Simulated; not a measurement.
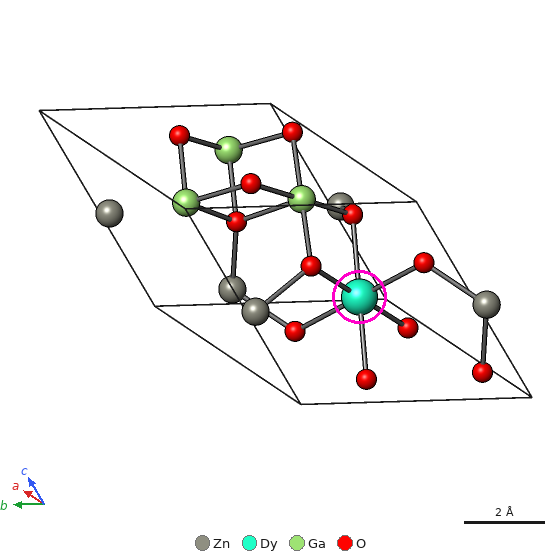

We look at a ball-and-stick model of the crystal from a general direction. The supercell is outlined; an atom on or near a face, edge or corner is repeated at each equivalent position. The host is ZnGa2O4, in a cell of 14 sites, and the cell carries a charge of -1. A ring marks the defect's site.

Question: Describe the defect.

Answer: Dysprosium on a gallium site (a substitutional impurity). It is bonded to six O in a distorted octahedral arrangement at about 2.2 Å.

The atoms were relaxed in the host's cell with DFT PBEsol+U, scalar-relativistic, plane waves, PAW.

Run time: a run of the calculation behind this (2 SCF iterations) needed 3.2 s of wall time on 8 threads of Arm Neoverse V1. Shared machine; development build.
